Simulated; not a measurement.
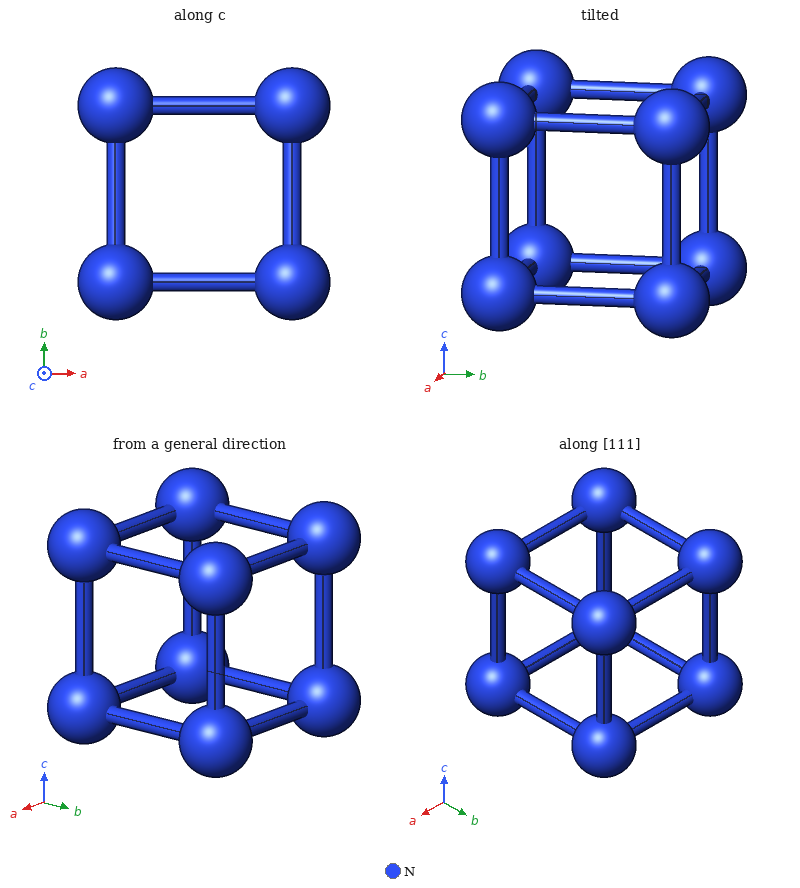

Structure drawing (ball-and-stick), viewed along the c axis, slightly off an axis, from a general direction and along [111]. The wireframe shows the conventional unit cell.

Bonding distances used: N–N up to 2.13 Å (cut-off distances).

> Determine the atoms per cell.

1 (nitrogen), counting shared atoms by their share.

> What are the crystal system and the lattice centring?

Primitive cubic.

> What structure family is shown?

Simple cubic (α-Po type).

> How far does the bonding extend?

The bonds build a three-dimensional framework.

Origin of the cell: a structure as deposited in the Crystallography Open Database, with elements exchanged, so it need not be a known form of the compound. Relaxation method: DFT r2SCAN, scalar-relativistic, plane waves, PAW.

Timing: the r2SCAN cell relaxation behind this needed 11 s on one thread (processor not recorded). The program was a development build.
